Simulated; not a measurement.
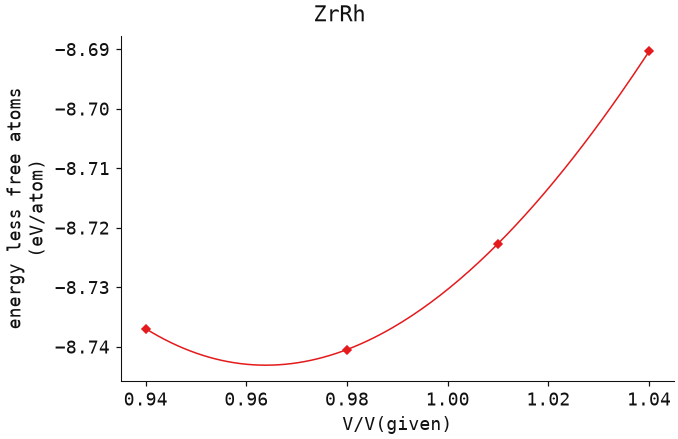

The plot gives the computed energy less free atoms against V/V(given) for ZrRh, space group Pm-3m (No. 221).

Structure:
```cif
data_structure
_symmetry_space_group_name_H-M 'P 1'
_symmetry_Int_Tables_number 1
_cell_length_a 3.2950
_cell_length_b 3.2950
_cell_length_c 3.2950
_cell_angle_alpha 90.000
_cell_angle_beta 90.000
_cell_angle_gamma 90.000
_cell_volume 35.77
loop_
_atom_site_label
_atom_site_type_symbol
_atom_site_fract_x
_atom_site_fract_y
_atom_site_fract_z
_atom_site_occupancy
Zr1 Zr 0.50000 0.50000 0.50000 1
Rh1 Rh 0.00000 0.00000 0.00000 1
```

Method: periodic Kohn-Sham DFT of a crystal at fixed atoms, scaled to the stated factor times the given cell; pressure positive in compression, energy less spherical unpolarised free atoms. Level: PBEsol.

- method: all-electron LAPW
- relativity: scalar
- k mesh: 11×11×11
- occupations: Fermi–Dirac
- smearing width: 0.05 eV
- basis error target: 1 (meV/atom)
- nucleus: Gaussian

V(given) is 17.89 Å³/atom.

From this curve and the settings, what does the calculation give for the pressure at the same points?

The pressure falls from 4.7 GPa at V/V(given) 0.94 to −11.6 GPa at 1.04, and changes sign near 0.96.

| V/V(given) | pressure (GPa) |
| --- | --- |
| 0.94 | 4.7 |
| 0.98 | −2.9 |
| 1.01 | −7.6 |
| 1.04 | −11.6 |

Time and hardware: 4 timed runs behind this (inputs of 2 atoms) needed 16 to 19 s of wall time each, on one thread of Intel Xeon Platinum 8488C (Sapphire Rapids). Launch command: `dft run input.yaml --threads 1 --pin off --max-ram 3072MiB --backend cpu --events-out ev --progress --plain --runs-dir out`. The hosts were shared with other jobs. The program was a development build.
